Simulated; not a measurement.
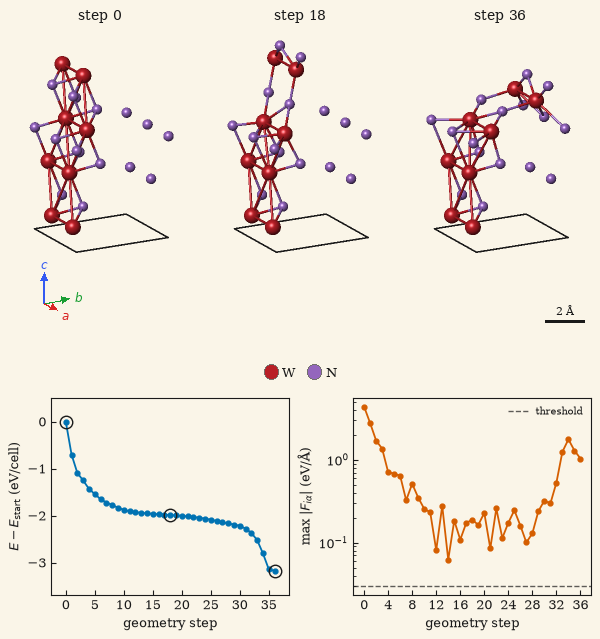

Frames of a constrained relaxation of a slab of composition W$_{2}$N$_{3}$ (cut from the R-3m phase), marked on the history of the run. A ball-and-stick model of the 2 × 1 repeat of the cell, outlined in the plane, without the vacuum, seen slightly off an axis.

Case: clean slab, lower half held. The slab is the (1 0 1) face of WN2. 5 atoms are held fixed.

Theory: DFT PBE, scalar-relativistic, plane waves, PAW.

Input
```yaml
crystal:
  lattice:
    - [3.0178077119, 0.0, 0.0]
    - [-1.508903856, 5.7713588367, 0.0]
    - [0.0, 0.0, 24.7506575963]
  atoms:
    - { symbol: W, position: [0.5341772398, 0.0683544796, 0.3434252188] }
    - { symbol: "N", position: [0.134612086, 0.2692241719, 0.3718787846] }
    - { symbol: "N", position: [0.4679196335, 0.935839267, 0.4193548405] }
    - { symbol: W, position: [0.0683544796, 0.1367089593, 0.4478084063] }
    - { symbol: "N", position: [0.6687893258, 0.3375786516, 0.4762619721] }
    - { symbol: "N", position: [0.0020968733, 0.0041937467, 0.5237380279] }
    - { symbol: W, position: [0.6025317195, 0.2050634389, 0.5521915937] }
    - { symbol: "N", position: [0.2029665656, 0.4059331312, 0.5806451595] }
    - { symbol: "N", position: [0.5362741132, 0.0725482263, 0.6281212154] }
    - { symbol: W, position: [0.1367089593, 0.2734179186, 0.6565747812] }
basis:
  ecutwfc: 420
kpoints:
  mp_grid: { grid: [10, 5, 1] }
hamiltonian:
  xc: pbe
scf:
  occupations: { method: gaussian, width: 0.05 }
output:
  forces: true
  eigenvalues: true
  write_density: true
  write_potential: true
  elf: true
  volumetric_format: npy
relax:
  adjacent_minimum: "off"
  f_tol: 0.03
  max_steps: 70
  constraints: [{ sites: [0, 1, 2, 3, 4] }]
efield:
  axis: 3
  dipole_correction: true
  ramp_width: 0.04
```

Command:
```bash
dft run input.yaml --threads 2 --pin off --max-ram 5120MiB --backend cpu --events-out ev --progress --plain --runs-dir out
```

### Describe the path.

The run was cut off at its time limit before the relaxation converged, so the last structure is only a point on the way. N9 moves most: 4.23 Å within the plane. Largest moves by element: N 4.23 Å, W 3.37 Å. The cell stays as it was. Near-neighbour distances that change, for instance: N6–W10 5.556 → 2.237 Å, W7–W10 5.965 → 2.868 Å, W7–N9 2.029 → 3.890 Å, W7–W10 (another image) 3.018 → 3.637 Å. New near contacts form, among them: N6–W10 (5.56 → 2.24 Å). Near contacts open, among them: W7–N9 (2.03 → 3.89 Å). Among the angles between lasting bonds that change: W7–N8–W10 96.1° → 130.4°, W4–N6–W7 96.1° → 78.2°, N8–W10–N9 83.9° → 100.0°. The energy falls by 3.177 eV per cell of the calculation in 36 geometry steps. Largest force component left free by the constraints: 4.4 eV/Å at the start, 1 eV/Å at the end. From step 0 to 18: N9 moves most (2.52 Å), energy −1.989 eV per cell of the calculation. From step 18 to 36: N9 moves most (3.20 Å), energy −1.188 eV per cell of the calculation.
